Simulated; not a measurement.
Band-structure calculation, with input and output: In2Pt (part 1 of 2)

System: In2Pt (Fm-3m, 3 atoms in the cell).
Method: DFT, PBE, PAW with the program's default frozen-core files, scalar-relativistic, no spin polarisation.

The structure derives from an entry of the Crystallography Open Database. It belongs to a series of runs on one base structure; here: PAW files in place of LAPW.

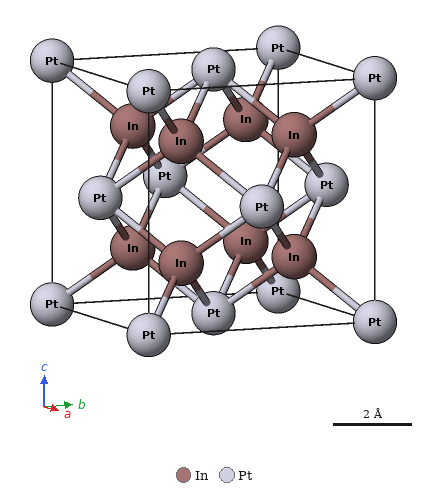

The structure as given in the input (ball-and-stick view of the cell 4 times as large as that of the calculation, set on its symmetry axes, seen slightly off an axis). An atom can appear more than once, as a periodic image. Near neighbours in the periodic cell (some may lie outside the picture): In has 4 Pt at 2.76 Å; Pt has 8 In at 2.76 Å.

Summary

```csv
quantity,value
outcome,converged
space group (tolerance 0.01 Å),Fm-3m (225)
electrons treated,44
free energy,−23720.0810 eV
Fermi energy,13.631 eV
pressure,5.61 GPa
field gradient V_zz (10²¹ V/m²),zero at all sites
electronic character,metal
largest force (length of the vector),under 0.001 eV/Å
hardware,"1 thread of Arm Neoverse V1, 24 GiB of memory available, shared host"
wall time,33 s
peak memory,0.45 GiB
```

Notes

Warnings of the run: the field gradients leave out spin–orbit coupling. Spin–orbit coupling is left out, which matters for Pt. The cell is under a pressure of 5.6 GPa at this level, so it is not at its equilibrium volume.

Input file
```yaml
crystal:
  lattice:
    - [0.0, 3.182, 3.182]
    - [3.182, 0.0, 3.182]
    - [3.182, 3.182, 0.0]
  atoms:
    - { symbol: In, position: [0.25, 0.25, 0.25] }
    - { symbol: In, position: [0.75, 0.75, 0.75] }
    - { symbol: Pt, position: [0.0, 0.0, 0.0] }
kpoints:
  mp_grid: { grid: [11, 11, 11] }
  band_path:
    path:
      - [0.0, 0.0, 0.0]
      - [0.5, 0.0, 0.5]
      - [0.625, 0.25, 0.625]
      - [0.375, 0.375, 0.75]
      - [0.0, 0.0, 0.0]
      - [0.5, 0.5, 0.5]
      - [0.5, 0.25, 0.75]
      - [0.5, 0.0, 0.5]
    npoints: 14
scf:
  occupations: { method: fermi_dirac, width: 0.08 }
hamiltonian:
  xc: pbe
  pseudopotentials: { kind: paw }
output:
  forces: true
  stress: true
  eigenvalues: true
  efg: { contact_densities: true }
  populations: true
  bader: true
  dos: { projected: true, de: 0.2, e_range: [-14, 8] }
  write_density: true
  write_potential: true
  elf: true
  volumetric_format: npy
```

Command:
```bash
dft run input.yaml --threads 1 --pin off --max-ram 4096MiB --backend cpu --events-out ev --progress --plain --runs-dir out
```

Log
```
In, Pt: output.efg is read without spin–orbit coupling, which moves field gradients at and beside such atoms by some per cent and up to a factor of two; PAW files take it under magnetization.noncollinear and magnetization.spin_orbit
Engine: dft, aarch64-unknown-linux-gnu
Pseudopotentials: kind: paw
Pseudopotential: In, paw, valence charge 13, recommended cutoff 420 eV (normal), In.paw
Pseudopotential: Pt, paw, valence charge 18, recommended cutoff 420 eV (normal), Pt.paw
Functional definition: PBE
  parameter kappa = 0.804
  parameter beta = 0.06672455060314922
  exchange = pbe_x(kappa = kappa, mu = beta*pi^2/3)
  correlation = pbe_c(beta = beta)
Crystal: 3 atoms, lattice volume = 64.436 Å³
Basis set: ecut = 420 eV, 1243 PW (Γ), exchange–correlation on 64×64×64 points (8 copies of the dense FFT grid, shifted against one another)
Bands: 27, of which v1, the nominal top of the filled ones, is band 22 counted from 1 (21 counted from 0)
Symmetry: 48 space group operations
Space group: Fm-3m (ITA 225), of the structure as read, at distance tolerance 4.0e-5 Å
k-points: 56 of 1331
Non-local potential: In, projectors of the file, l = 0: 2, l = 1: 2, l = 2: 2, l = 3: 2
Non-local potential: Pt, projectors of the file, l = 0: 3, l = 1: 2, l = 2: 2, l = 3: 1
PAW form: soft (Blöchl's): semilocal exchange-correlation on the pseudo side does not see the compensation charge
PAW one-centre angular grid: In, 590 points (default); XC on 64 Gauss nodes
PAW one-centre angular grid: Pt, 590 points (default); XC on 64 Gauss nodes
Initial density: superposition of atomic densities (neutral atoms: chi_scale 0, normalization atom), corrected by the library's trained network
Initial wavefunctions: pseudopotential atomic-orbital guess
Functional: x = pbe(κ = 0.804, μ = 0.2195149727645171), c = pbe(β = 0.06672455060314922)
SCF iter   1: F=—  HF=-23720.080341 eV  |F-HF|=—  |Δ(HF+E_count)|=         —  Δρ=9.16e-4  dr2=1.48e-4  ethr=1.77e-3  ⟨swp⟩=6.1  Hψ=6282  notcnv=0
preconditioner: auto → LDOS  [metal: Δε(μ)=0.112 eV  Ē_g=14.146 eV  σ=0.080 eV  W_gap=0.32  n_scr=14 (ndim 8)  ℏωp=27.8 eV  f_vac=0.035  D(μ)=1.21/eV (n_scr^D=8)  β→1.0]
SCF iter   2: F=—  HF=-23720.081006 eV  |F-HF|=—  |Δ(HF+E_count)|=   6.65e-4  Δρ=1.27e-4  dr2=6.95e-6  ethr=3.37e-7  ⟨swp⟩=2.9  Hψ=3469  notcnv=0
SCF iter   3: F=—  HF=-23720.081013 eV  |F-HF|=—  |Δ(HF+E_count)|=   7.47e-6  Δρ=6.73e-5  dr2=2.91e-6  ethr=1.58e-8  ⟨swp⟩=2.0  Hψ=2722  notcnv=0
SCF iter   4: F=—  HF=-23720.081013 eV  |F-HF|=—  |Δ(HF+E_count)|=   6.52e-7  Δρ=1.31e-5  dr2=1.36e-7  ethr=6.61e-9  ⟨swp⟩=2.0  Hψ=2671  notcnv=0
iter 5 did not close the SCF: its close was put off for the readings that it lacked (scf_convergence_deferred on its scf_iter line)
SCF iter   5: F=-23720.081013 eV  HF=-23720.081013 eV  |F-HF|=4.51e-10  |Δ(HF+E_count)|=   1.20e-8  Δρ=2.20e-6  dr2=2.87e-9  ethr=3.10e-10  ⟨swp⟩=2.0  Hψ=1918  notcnv=0
SCF iter   6: F=-23720.081013 eV  HF=-23720.081013 eV  |F-HF|=2.15e-10  |Δ(HF+E_count)|=  7.97e-10  Δρ=6.87e-7  dr2=2.41e-10  ethr=6.53e-12  ⟨swp⟩=5.6  Hψ=8554  notcnv=0
SCF 1 converged in 6 iterations: F = -23720.081013 eV  dr2 = 2.41e-10
  greatest PAW one-centre occupation: 1.000 electrons in one spin orbital (limit 2), on the Pt atom at site 2 (counted from 0), in its partial waves of l = 0
```

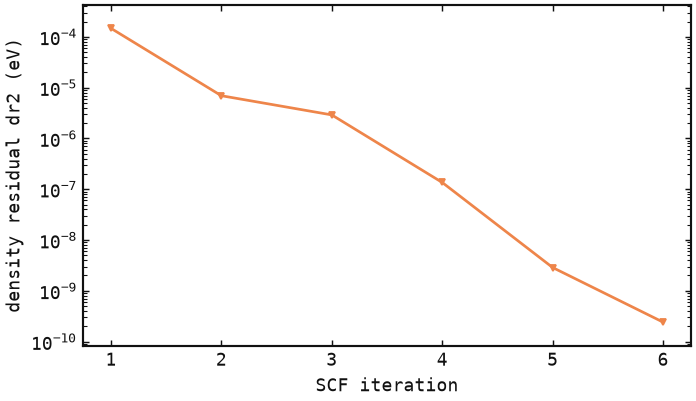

Convergence of the self-consistent field: density residual dr2 against the SCF iteration. The residual falls at every step.

```
NSCF: frozen V_eff on 99 k-points
SCF converged after 6 iterations
Free energy (F): -23720.081013 eV
Harris-Foulkes:  -23720.081013 eV  (|F-HF|=2.15e-10)
Internal energy: -23720.055465 eV  (E = F + TS)
E sigma→0 (E₀):  -23720.068239 eV
Entropy (-TS):   -0.025548 eV (-8.516 meV/atom)
Fermi energy:    13.631457 eV
--- Per-component energies (eV) ---
  E_band       = -261.134053
  E_kinetic    = 1128.605214
  E_local      = -4324.826682  (includes V_loc(G=0)·N_el)
  E_nonlocal   = 933.845903
  E_hartree    = 1701.797963
  E_xc         = -694.442647
  E_vxc        = -504.334369  (∫ρ·V_xc dr)
  E_paw        = -17765.329127  (= ΣΔE_a)
  E_vpaw       = -898.019313  (= ΣTr[D̂ρ^β])
  E_aug_tail   = 0.000239  (compensation charges beyond the density's cutoff)
  E_ewald      = -4699.706327
  E_smearing   = -0.025548  (= −TS)
  E_closure    = -0.000000  (closes the sum)
  Σ components = -23720.081013   (vs F -23720.081013, Δ=0.00e0)
--- Forces (eV/Å), atoms counted from 1 ---
  atom   1  In     0.00000000     0.00000000    -0.00000000
  atom   2  In    -0.00000000    -0.00000000    -0.00000000
  atom   3  Pt    -0.00000000     0.00000000     0.00000000
  max |Σ_I F_I| component: 1.85e-17 eV/Å
--- Stress (GPa, compression-positive) ---
        5.606088      -0.000000       0.000000
       -0.000000       5.606088      -0.000000
        0.000000      -0.000000       5.606088
  P = ⅓ Tr σ = 5.6061 GPa (56.061 kbar)
--- PAW observables at the nuclei: V_zz in 10²¹ V/m², potentials from the cell's mean, atoms counted from 1 ---
  atom   1  In V_zz =    +0.000000   η = 0.0000   by run symmetry: forbidden
            electrostatic potential = -7944.673166 V   contact ρ = 1133012.081974 e/Å³
  atom   2  In V_zz =    +0.000000   η = 0.0000   by run symmetry: forbidden
            electrostatic potential = -7944.673166 V   contact ρ = 1133012.081974 e/Å³
  atom   3  Pt V_zz =    +0.000000   η = 0.0000   by run symmetry: forbidden
            electrostatic potential = -16118.095941 V   contact ρ = 12084619.859597 e/Å³
--- Band table (eV; the first three rows and the last of 56) ---
  k-point 0: bands = ["-84.6786", "-38.9327", "-38.9327", "-38.9327", "-1.1374", "-1.1374", "-0.9482", "-0.9482", "-0.9482", "-0.6238", "-0.6238", "-0.6238", "-0.3899", "-0.3899", "3.6891", "9.3967", "9.3967", "9.3967", "10.7680", "10.7680", "14.7042", "18.0975", "18.0975", "18.0975", "18.4049", "18.4049", "18.4049"]
  k-point 1: bands = ["-84.6786", "-38.9328", "-38.9327", "-38.9327", "-1.1228", "-1.1228", "-0.9490", "-0.9414", "-0.9414", "-0.6298", "-0.6298", "-0.6259", "-0.4064", "-0.4064", "3.7949", "9.2642", "9.4391", "9.4391", "10.7469", "10.7469", "14.7182", "16.5843", "17.4535", "17.4535", "18.8882", "18.8884", "18.8884"]
  k-point 2: bands = ["-84.6786", "-38.9329", "-38.9327", "-38.9327", "-1.0803", "-1.0803", "-0.9468", "-0.9216", "-0.9216", "-0.6474", "-0.6474", "-0.6367", "-0.4539", "-0.4539", "4.1084", "8.9271", "9.5505", "9.5505", "10.7006", "10.7006", "13.9782", "15.9051", "16.6998", "16.6998", "18.6284", "18.9397", "18.9397"]
  k-point 55: bands = ["-84.6786", "-38.9332", "-38.9331", "-38.9328", "-0.9699", "-0.9599", "-0.9447", "-0.8693", "-0.7688", "-0.7662", "-0.7212", "-0.6567", "-0.6129", "-0.5748", "7.6669", "7.8027", "8.9271", "9.4804", "10.5314", "10.7586", "11.1023", "11.2923", "12.7105", "17.7802", "18.9228", "19.8178", "20.6419"]
--- Löwdin populations: 3 sites ---
  site symbol       q [e]
     0     In     13.0400
     1     In     13.0400
     2     Pt     17.7983
  spilling = 0.002765 (of n_electrons = 44.000000)
--- Bader charges: 3 sites ---
  site symbol  charge [e]  shift [e]
     0     In      0.6346     0.0011
     1     In      0.6346     0.0011
     2     Pt     -1.2692     0.0023
  estimated error of the sums over rays = 4.8e-4 e
```

File bader_charges.tsv
```
# site	symbol	x_ang	y_ang	z_ang	partial_charge_e	electrons	volume_ang3	relative_density_drop	shared_charge_e	partial_wave_shift_e
# quadrature_error_electrons = 4.8e-4
0	In	1.5910	1.5910	1.5910	0.63460	48.36540	19.71	-	0.63460	0.00114
1	In	4.7730	4.7730	4.7730	0.63460	48.36540	19.71	-	0.63460	0.00114
2	Pt	0.0000	0.0000	0.0000	-1.26920	79.26920	25.01	-	-1.26920	0.00228
```

File dos.tsv
```
# E-E_F[eV]	g_bin_mean(E)[states/eV]	N(E)
# format = dft-dos/2
# fermi_ev = 13.631457
# fermi_mp_grid = 11 11 11
# fermi_mp_shift = 0 0 0
# tetrahedron_fermi_ev = 13.666912
# g_bin_mean(E): the states in a bin one row spacing wide, centred on E, divided by that spacing. States that the method places at a single energy (under output.dos.method: tetrahedron, those of a tetrahedron whose four corners have one energy) are counted whole in the row whose bin holds that energy (on the edge of two bins, in the lower row). The sum of g_bin_mean over a run of rows, times the row spacing, is the number of states from half a spacing under the first of them to half a spacing over the last (a plain sum, not the trapezoid rule).
-14.000000	3.186616e0	2.800000e1
-13.800000	0.000000e0	2.800000e1
-13.600000	0.000000e0	2.800000e1
-13.400000	0.000000e0	2.800000e1
-13.200000	0.000000e0	2.800000e1
-13.000000	0.000000e0	2.800000e1
-12.800000	0.000000e0	2.800000e1
-12.600000	0.000000e0	2.800000e1
-12.400000	0.000000e0	2.800000e1
-12.200000	0.000000e0	2.800000e1
-12.000000	0.000000e0	2.800000e1
-11.800000	0.000000e0	2.800000e1
-11.600000	0.000000e0	2.800000e1
-11.400000	0.000000e0	2.800000e1
-11.200000	0.000000e0	2.800000e1
-11.000000	0.000000e0	2.800000e1
-10.800000	0.000000e0	2.800000e1
-10.600000	0.000000e0	2.800000e1
-10.400000	0.000000e0	2.800000e1
-10.200000	0.000000e0	2.800000e1
-10.000000	1.444243e-3	2.800000e1
-9.800000	1.095029e-1	2.800865e1
-9.600000	2.008197e-1	2.804087e1
-9.400000	2.581345e-1	2.808654e1
-9.200000	3.112893e-1	2.814412e1
-9.000000	3.545173e-1	2.821046e1
-8.800000	4.036694e-1	2.828646e1
-8.600000	4.438762e-1	2.837119e1
-8.400000	4.905022e-1	2.846441e1
-8.200000	5.431346e-1	2.856781e1
-8.000000	6.005791e-1	2.868166e1
-7.800000	6.986841e-1	2.880967e1
-7.600000	8.270545e-1	2.896588e1
-7.400000	8.209693e-1	2.913441e1
-7.200000	7.381872e-1	2.928778e1
-7.000000	6.889700e-1	2.943062e1
-6.800000	6.310817e-1	2.956237e1
```
